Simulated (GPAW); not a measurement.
The GPAW input:

```python
from ase import Atoms
from ase.dft.bandgap import bandgap
from ase.io import write
from ase.units import GPa
from gpaw import GPAW, PW

atoms = Atoms(['Hf', 'Hf', 'O', 'O', 'O', 'O'],
              cell=[[4.81353299, 0.0, 0.0],
                    [0.0, 4.81353299, 0.0],
                    [0.0, 0.0, 3.20541541]],
              scaled_positions=[[0.5, 0.5, 0.5],
                                [0.0, 0.0, 0.0],
                                [0.80504488, 0.19495512, 0.5],
                                [0.69495512, 0.69495512, 0.0],
                                [0.30504488, 0.30504488, 0.0],
                                [0.19495512, 0.80504488, 0.5]],
              pbc=True)

calc = GPAW(mode=PW(800),
            xc='LDA',
            kpts={'size': (6, 6, 8), 'gamma': True},
            occupations={'name': 'fermi-dirac', 'width': 0.05},
            nbands=43,
            convergence={'density': 1e-05, 'energy': 1e-05},
            maxiter=150,
            txt='gpaw.txt')
atoms.calc = calc
energy = atoms.get_potential_energy()
forces = atoms.get_forces()
stress = atoms.get_stress()
calc.write('gs.gpw')
write('result.traj', atoms)
print(f'Energy: {energy:.6f} eV')
print('Forces (eV/A):')
print(forces.round(4))
print('Stress (GPa):', (stress / GPa).round(3))
print('Fermi level:', round(calc.get_fermi_level(), 4), 'eV')
print(f'Gap: {bandgap(calc)[0]:.4f} eV, direct: {bandgap(calc, direct=True)[0]:.4f} eV')

path = atoms.cell.bandpath('GXMGZRAZ,XR,MA', npoints=100, eps=1e-4)
bs_calc = calc.fixed_density(kpts=path, symmetry='off', nbands=62,
                             convergence={'bands': 'CBM+6.0', 'eigenstates': 1e-6}, txt='bands.txt')
bs = bs_calc.band_structure()
bs.write('bs.json')
print(f'Gap on the path: {bandgap(bs_calc)[0]:.4f} eV')
```

System: rutile-type HfO2, space group P4_2/mnm, 6 atoms in the cell.

Method: LDA, the program's PAW data sets (release 1.2.1) made for this functional, no spin polarisation, no spin-orbit coupling, 6×6×8 k mesh, 800 eV cutoff (GPAW 26.7.0).

What will the band structure and density of states look like? The path is Γ–X–M–Γ–Z–R–A–Z|X–R|M–A.

A wide-gap semiconductor or insulator. The gap along this path is 3.79 eV and direct: both edges lie at Γ. The top valence level at Γ is a single band, not degenerate (spin aside). The top valence band spans 1.3 eV and the lowest conduction band 1.7 eV. The direct gaps are 6.46 eV at Z, 5.16 eV at X and 5.48 eV at A.

Spin-orbit coupling is left out, which matters for Hf. LDA, GGA and most meta-GGA functionals understate gaps. The cell is at −4 GPa in this functional. The usual form of HfO2 is monoclinic.

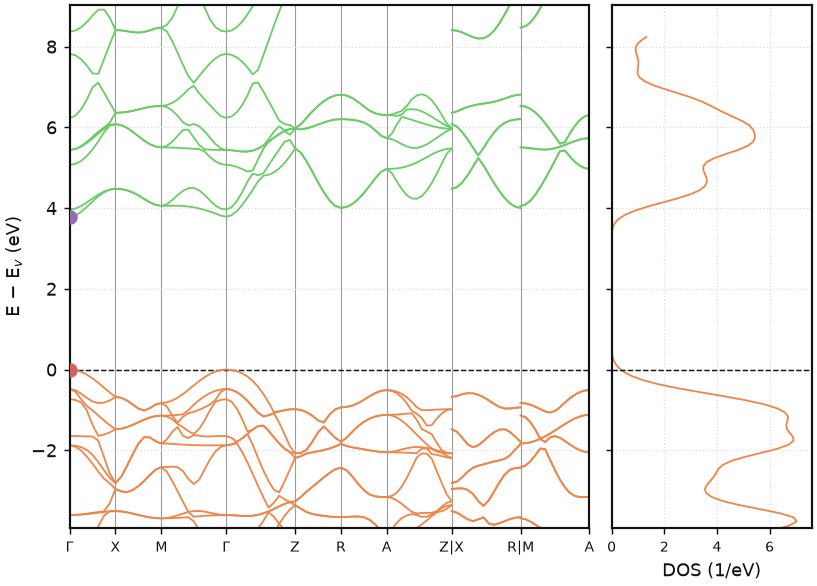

Band structure and density of states. Energies are counted from the top of the valence band. The DOS curve is built from the levels of the k mesh with Gaussians 0.55 eV wide, which also blur the band edges; ripples of that width can come from the mesh.

The LDA band structure behind this (6 atoms in its input) took 5.9 min of wall time on one thread of Arm Neoverse V1. The host was shared, so the time is rough.
